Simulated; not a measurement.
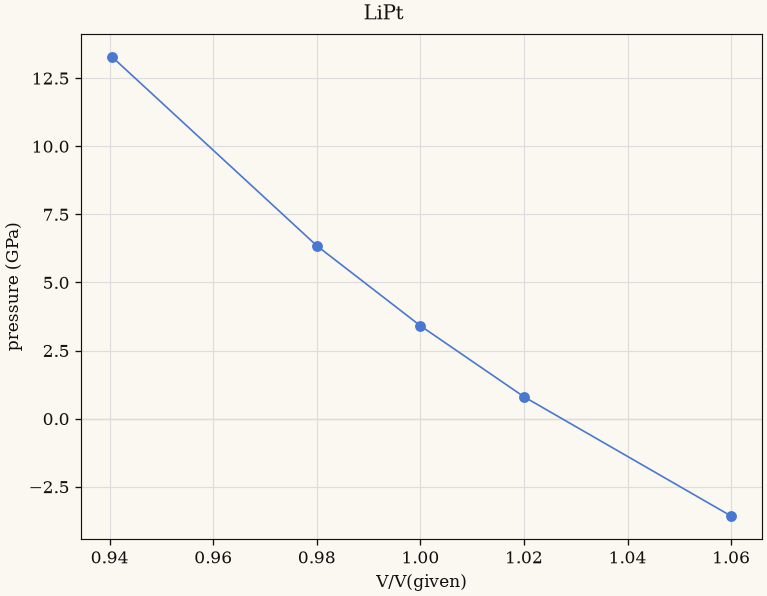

The plot gives the computed pressure against V/V(given) for LiPt, space group P-6m2 (No. 187).

Structure:
```yaml
crystal:
  lattice:
    - [2.72800, 0.00000, 0.00000]
    - [-1.36400, 2.36252, 0.00000]
    - [0.00000, 0.00000, 4.22600]
  atoms:
    - { symbol: Li, position: [0.00000, 0.00000, 0.50000] }
    - { symbol: Pt, position: [0.66667, 0.33333, 0.00000] }
```

Method: periodic Kohn-Sham DFT of a crystal at fixed atoms, scaled to the stated factor times the given cell; pressure positive in compression. Level: PBE.

method frozen-core PAW; relativity scalar; k mesh 17×17×10; occupations Fermi–Dirac; smearing width 0.03 eV; wave cutoff 420 eV; PAW set soft_2.

V(given) is 13.62 Å³/atom.

From this curve and the settings, what does the calculation give for the largest field gradient Vzz at the same points?

The largest field gradient Vzz falls from 25.660 1e21 V/m² at V/V(given) 0.941 to 17.232 1e21 V/m² at 1.060.

```
V/V(given)  largest field gradient Vzz (1e21 V/m²)
     0.941                                  25.660
     0.980                                  22.608
     1.000                                  21.128
     1.020                                  19.704
     1.060                                  17.232
```

Limits of the calculation: field gradient without spin-orbit coupling on heavy atoms; no gap: field gradients move with the k mesh; no spin-orbit coupling on heavy atoms; the atomic fractions, and in a volume scan the shape, are frozen while scaling, which makes layered, chain and framework solids too stiff.

Cost: 5 timed runs behind this (inputs of 2 atoms) took 6.5 to 19 s of wall time each (median 7.1 s), on one thread of Arm Neoverse N1 (where recorded). Some hosts were shared, so the times are rough. The program was a development build.
